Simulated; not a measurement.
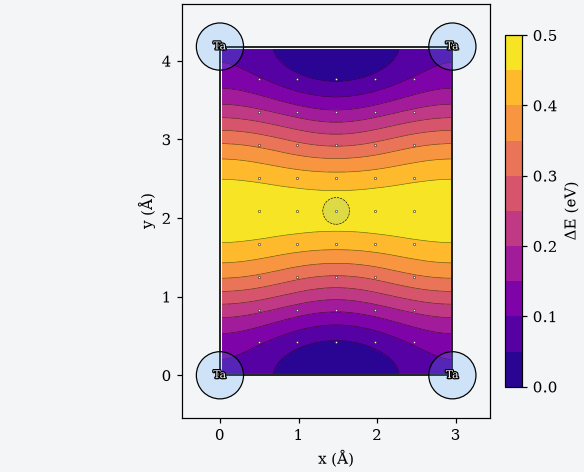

Energy landscape of Cu on a Ta(110) slab cut from the Fm-3m phase, its upper half relaxed before the scan (16 atoms of substrate and one adsorbate in a 2 × 2 cell). Cu is moved over the surface cell at a fixed height above a rigid substrate; the origin of the map has the adsorbate above Ta13; the height is held at 2.80 Å. Places are given modulo a cell vector. The map is drawn in real space over the plane of the surface. Grid: 6 × 10 points; 24 points were computed and 36 follow by symmetry. Places are given in fractions of the 1 × 1 surface cell. Energies: eV, counted from the lowest grid point. The runs have no spin polarisation, so an open-shell adsorbate far from the surface lies too high. At a fixed height the lowest place need not be the adsorption site. All numbers below come from an electronic-structure code, DFT PBE+D3(BJ), scalar-relativistic, plane waves, PAW. Settings: cutoff 420 eV, k-mesh 5×4×1, gaussian smearing 0.1 eV, no spin polarisation.

In the figure: filled contours, dots at the grid points, labelled circles for the atoms of the top layer and small ones for the second layer, the outline of one cell of the plane. Between grid points the surface is interpolated. 

Question: Where are the wells?

Answer: The lowest grid point is at a bridge site between two Ta atoms, (3/6, 0/10) of the cell vectors. It is the only kind of minimum in the scanned range. The highest grid point, the trough between two rows of top atoms, (0/6, 5/10) of the cell vectors, lies 0.485 eV above the lowest. On the interpolated surface the easiest way out of the lowest well to its copy in the next cell or period passes a barrier of about 0.091 eV. At the lowest point the adsorbate has 2 Ta at 3.17 Å as nearest neighbours, at the highest 2 Ta at 3.49 Å.

Time for the 24 points that were run: 36 min on 4 threads of Intel(R) Xeon(R) 6975P-C (Granite Rapids) (shared host).

PAW datasets: the set soft_1.
